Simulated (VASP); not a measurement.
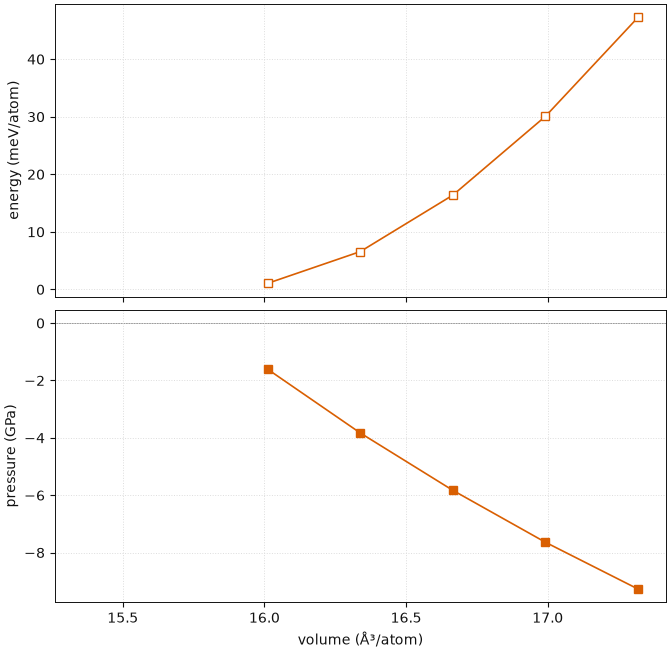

The picture above shows the energy and pressure against volume for TiAl, space group P4/mmm (No. 123).

Cell as given: a = 2.837 Å, b = 2.837 Å, c = 4.059 Å, α = 90.00°, β = 90.00°, γ = 90.00°; 2 atoms.

Calculation (VASP 6.6.1): plane-wave DFT, no spin polarisation; energies at scaled volumes of the given cell, shape and fractions fixed, counted from the fit's minimum, third-order Birch-Murnaghan fit. Level: PBEsol.

k mesh 9×9×7; occupations Fermi–Dirac; smearing width 0.05 eV; potentials VASP PAW PBE potentials, recommended; wave cutoff 520 eV.

The points at volume 15.36 Å³/atom and 15.68 Å³/atom are left out of the plot. What values does the calculation give there?

```tsv
volume (Å³/atom)	energy (meV/atom)	pressure (GPa)
15.36	4.81	3.55
15.68	0.31	0.84
```

Limits of the calculation: the atomic fractions, and in a volume scan the shape, are frozen while scaling, which makes layered, chain and framework solids too stiff.

Wall-clock times with 2 atoms in the input: PBEsol equation of state (7 runs), 32 s to 4 min each; PBEsol single point, 36 s. They ran on one MPI rank of AMD EPYC 7R43 (Zen 3). Launch command: `mpirun -np 1 vasp_std > vasp.out`. Each time covers all that its run computed. The hosts were shared with other jobs, which can slow a run.
